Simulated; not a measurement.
**Band-structure calculation, with input and output: SrHI (part 2 of 2)**

SrHI (Pmmn, 6 atoms in the cell); DFT, HSE06, plane waves, PAW, no spin polarisation; cutoff 420 eV, 4×4×2 k-mesh, fixed occupations. The structure derives from an entry of the Crystallography Open Database. The geometry comes from this level: r2scan-rvv10 (a point of a series of strains). It belongs to a series of runs on one base structure; here: uniaxial_x strain +0.5%.

Geometry of the input (Å; fractional positions):
```
4.3226  0.0000  0.0000
0.0000  4.3028  0.0000
0.0000  0.0000  8.3746
Sr 0.0000  0.5000  0.1551
Sr 0.5000  0.0000  0.8449
H  0.0000  0.0000  -0.0001
H  0.5000  0.5000  0.0001
I  0.0000  0.5000  0.6682
I  0.5000  0.0000  0.3318
```

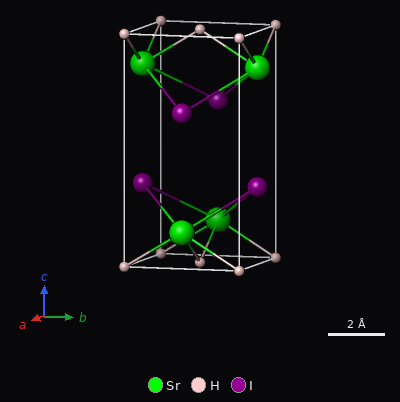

**Figure 1.** The structure as given in the input (ball-and-stick view of the cell of the calculation, seen slightly off an axis). An atom can appear more than once, as a periodic image.

Output, continued
```
  k-point 0: bands = ["-40.8958", "-40.8955", "-40.8918", "-40.8917", "-40.8851", "-40.8846", "-40.8842", "-40.8837", "-40.8812", "-40.8811", "-31.0185", "-30.9919", "-11.9413", "-11.7638", "-11.7552", "-11.7520", "-11.6662", "-11.6641", "-7.5499", "-7.0834", "1.2793", "3.8492", "3.8915", "3.9277", "4.0026", "4.0996", "4.4752", "4.5057", "9.7741", "9.9584", "11.1017", "11.1378", "11.3406"]
  k-point 1: bands = ["-40.8958", "-40.8955", "-40.8918", "-40.8917", "-40.8851", "-40.8846", "-40.8842", "-40.8837", "-40.8812", "-40.8811", "-31.0184", "-30.9919", "-11.9338", "-11.7738", "-11.7549", "-11.7517", "-11.6665", "-11.6644", "-7.4907", "-7.1409", "1.5930", "2.5435", "3.8650", "3.9012", "4.0055", "4.5084", "4.5389", "5.3483", "9.5482", "10.2998", "10.8696", "11.1056", "11.1413"]
  k-point 2: bands = ["-40.8958", "-40.8956", "-40.8916", "-40.8915", "-40.8850", "-40.8846", "-40.8842", "-40.8838", "-40.8811", "-40.8810", "-31.0116", "-30.9928", "-11.9227", "-11.8877", "-11.7514", "-11.7340", "-11.7167", "-11.6709", "-7.3520", "-7.0197", "1.7129", "2.6856", "2.9688", "3.7901", "3.9743", "4.3685", "4.4788", "4.8436", "9.8546", "10.3391", "10.6452", "10.6762", "12.0207"]
  k-point 17: bands = ["-40.8958", "-40.8958", "-40.8910", "-40.8910", "-40.8850", "-40.8850", "-40.8840", "-40.8840", "-40.8809", "-40.8809", "-30.9937", "-30.9937", "-11.9332", "-11.9332", "-11.7871", "-11.7871", "-11.7474", "-11.7474", "-6.9992", "-6.9992", "2.3638", "2.3638", "3.1467", "3.1467", "3.4763", "3.4763", "3.8138", "3.8138", "10.6825", "10.6825", "11.1369", "11.1369", "12.2624"]
```

File rho_z.tsv
```
# z_ang	rho[e/angstrom^3]
# format = dft-planar-average/11
# lattice	4.322600874	0.000000000	0.000000000
# lattice	0.000000000	4.302807957	0.000000000
# lattice	0.000000000	0.000000000	8.374619219
# sites	6
# site	38	0.000000000	2.151403979	1.298661394
# site	38	2.161300437	0.000000000	7.075957825
# site	1	0.000000000	0.000000000	-0.000637365
# site	1	2.161300437	2.151403979	0.000637365
# site	53	0.000000000	2.151403979	5.595680551
# site	53	2.161300437	0.000000000	2.778938668
0.000000	1.845813e-1
0.139577	1.781122e-1
0.279154	1.693228e-1
0.418731	1.744225e-1
0.558308	2.008580e-1
0.697885	2.470127e-1
0.837462	2.995204e-1
0.977039	3.412260e-1
1.116616	3.642314e-1
1.256193	3.754730e-1
1.395770	3.841429e-1
1.535347	3.880695e-1
1.674924	3.776584e-1
1.814501	3.518161e-1
1.954078	3.230657e-1
2.093655	3.153046e-1
2.233232	3.745076e-1
2.372809	5.223413e-1
2.512386	7.092375e-1
2.651963	8.540359e-1
2.791540	8.972392e-1
2.931117	8.207050e-1
3.070694	6.490978e-1
3.210271	4.446864e-1
3.349848	2.815450e-1
3.489425	1.920622e-1
3.629002	1.461374e-1
3.768579	1.127922e-1
3.908156	8.890213e-2
4.047733	7.477528e-2
4.187310	7.015585e-2
4.326887	7.477528e-2
4.466464	8.890213e-2
4.606041	1.127922e-1
4.745618	1.461374e-1
4.885195	1.920622e-1
5.024772	2.815450e-1
5.164349	4.446864e-1
5.303926	6.490978e-1
5.443502	8.207050e-1
5.583079	8.972392e-1
5.722656	8.540359e-1
5.862233	7.092375e-1
6.001810	5.223413e-1
6.141387	3.745076e-1
6.280964	3.153046e-1
6.420541	3.230657e-1
6.560118	3.518161e-1
6.699695	3.776584e-1
6.839272	3.880695e-1
6.978849	3.841429e-1
7.118426	3.754730e-1
7.258003	3.642314e-1
7.397580	3.412260e-1
7.537157	2.995204e-1
7.676734	2.470127e-1
7.816311	2.008580e-1
7.955888	1.744225e-1
8.095465	1.693228e-1
8.235042	1.781122e-1
```

File v_z.tsv
```
# z_ang	v_es[eV]	v_tot[eV]
# format = dft-planar-average/11
# xc	hse06
# density_cutoff_ev	1680
# datasets	Sr=:simpson_from_first_knot:soft:fock:shift=0	H=:simpson_from_first_knot:soft:fock	I=:simpson_from_first_knot:soft:fock:shift=0
# lattice	4.322600874	0.000000000	0.000000000
# lattice	0.000000000	4.302807957	0.000000000
# lattice	0.000000000	0.000000000	8.374619219
# sites	6
# site	38	0.000000000	2.151403979	1.298661394
# site	38	2.161300437	0.000000000	7.075957825
# site	1	0.000000000	0.000000000	-0.000637365
# site	1	2.161300437	2.151403979	0.000637365
# site	53	0.000000000	2.151403979	5.595680551
# site	53	2.161300437	0.000000000	2.778938668
0.000000	5.814731e0	-1.060350e0
0.139577	6.068389e0	-7.683992e-1
0.279154	6.529975e0	-3.280830e-1
0.418731	6.585849e0	-3.905318e-1
0.558308	5.709120e0	-1.353620e0
0.697885	4.014097e0	-3.146142e0
0.837462	1.704190e0	-5.618285e0
0.977039	-7.563522e-1	-8.261699e0
1.116616	-2.775631e0	-1.047973e1
1.256193	-3.883361e0	-1.177453e1
1.395770	-3.864062e0	-1.189955e1
1.535347	-2.811598e0	-1.092598e1
1.674924	-1.149200e0	-9.274546e0
1.814501	5.087020e-1	-7.605895e0
1.954078	1.758263e0	-6.322971e0
2.093655	2.566597e0	-5.485011e0
2.233232	3.157110e0	-4.850298e0
2.372809	3.794121e0	-4.176638e0
2.512386	4.534377e0	-3.400038e0
2.651963	5.212894e0	-2.645801e0
2.791540	5.673738e0	-2.062785e0
2.931117	5.879807e0	-1.642103e0
3.070694	5.944004e0	-1.430563e0
3.210271	6.073650e0	-1.103166e0
3.349848	6.456147e0	-3.306696e-1
3.489425	7.179879e0	7.529485e-1
3.629002	8.180201e0	2.078758e0
3.768579	9.219683e0	3.406948e0
3.908156	1.000248e1	4.408239e0
4.047733	1.041844e1	4.971295e0
4.187310	1.054352e1	5.137307e0
4.326887	1.041844e1	4.971295e0
4.466464	1.000248e1	4.408239e0
4.606041	9.219683e0	3.406948e0
4.745618	8.180201e0	2.078758e0
4.885195	7.179879e0	7.529485e-1
5.024772	6.456147e0	-3.306696e-1
5.164349	6.073650e0	-1.103166e0
5.303926	5.944004e0	-1.430563e0
5.443502	5.879807e0	-1.642103e0
5.583079	5.673738e0	-2.062785e0
5.722656	5.212894e0	-2.645801e0
5.862233	4.534377e0	-3.400038e0
6.001810	3.794121e0	-4.176638e0
6.141387	3.157110e0	-4.850298e0
6.280964	2.566597e0	-5.485011e0
6.420541	1.758263e0	-6.322971e0
6.560118	5.087020e-1	-7.605895e0
6.699695	-1.149200e0	-9.274546e0
6.839272	-2.811598e0	-1.092598e1
6.978849	-3.864062e0	-1.189955e1
7.118426	-3.883361e0	-1.177453e1
7.258003	-2.775631e0	-1.047973e1
7.397580	-7.563522e-1	-8.261699e0
7.537157	1.704190e0	-5.618285e0
7.676734	4.014097e0	-3.146142e0
7.816311	5.709120e0	-1.353620e0
7.955888	6.585849e0	-3.905318e-1
8.095465	6.529975e0	-3.280830e-1
8.235042	6.068389e0	-7.683992e-1
```

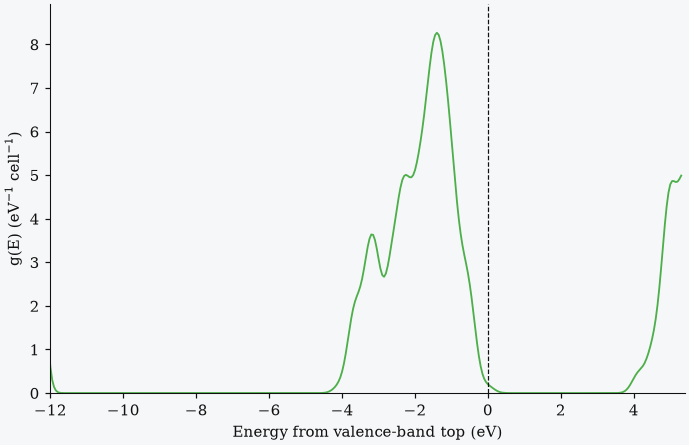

**Figure 2.** Density of states (the curve is built from the levels of the k mesh with Gaussians 0.4 eV wide, which also blur the band edges), with energies from the valence-band top. There is a gap of 4.09 eV on the k-point mesh. Small ripples come from the finite k-point mesh.

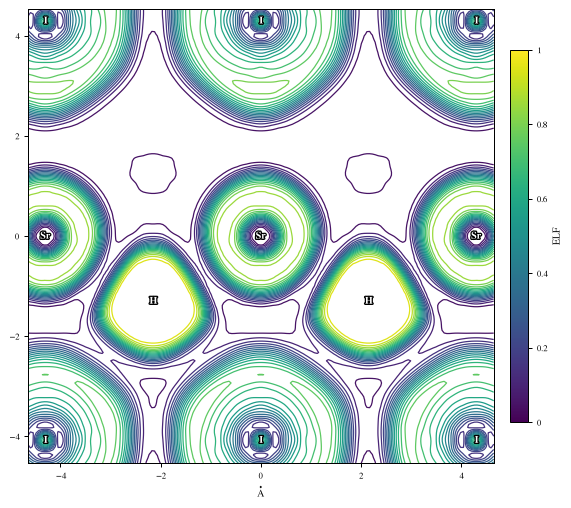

**Figure 3.** Electron localisation function on the (100) plane of the conventional cell. Atoms in the plane: Sr, H and I. Sr–H (2.51 Å): the ELF climbs to about 1 towards the hydrogen, as it does in any bond to H. The strong features right at Sr lie inside the PAW spheres (semicore, d or f shells) and say nothing about bonding. In a PAW calculation such maps are meaningful between the atoms, not at the nuclei.

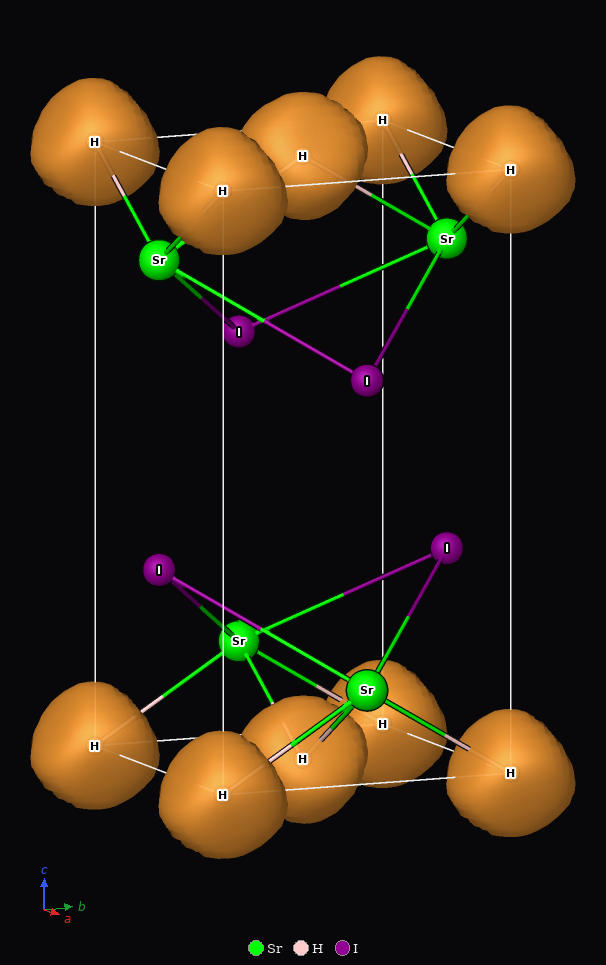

**Figure 4.** Isosurface of the ELF at 0.9 (orange), seen slightly off an axis. Core shells and regions of very low density are left out. Sticks mark near contacts. The outline is the cell set on symmetry axes. Along the contacts the grid gives the following. Sr–H (2.51 Å): the ELF climbs to about 1 towards the hydrogen. Sr–I (3.39 Å): the ELF peaks at about 0.80 in the valence shell of I, 1.3 Å from its nucleus, and drops to about 0.05 between the two atoms, which marks ionic bonding with no shared pair.

Key numbers

| quantity | value |
| --- | --- |
| outcome | converged |
| space group (tolerance 0.01 Å) | Pmmn (59) |
| electrons treated | 56 |
| free energy | −22168.1391 eV |
| Fermi energy | 5.348 eV |
| gap on the k-point mesh | 4.09 eV |
| pressure | 0.49 GPa |
| largest force (length of the vector) | 0.043 eV/Å |
| wall time | 62 s (CPU time 3.6 min) |
| peak memory | 2.5 GiB |

Notes

Warnings of the run: the exchange loop's threshold is looser than advised for the stress; the SCF threshold is looser than advised for the printed stress. Spin-orbit coupling is left out, which matters for I.

Hardware: 4 threads of Arm Neoverse V1. The host was shared, and the program was a development build.
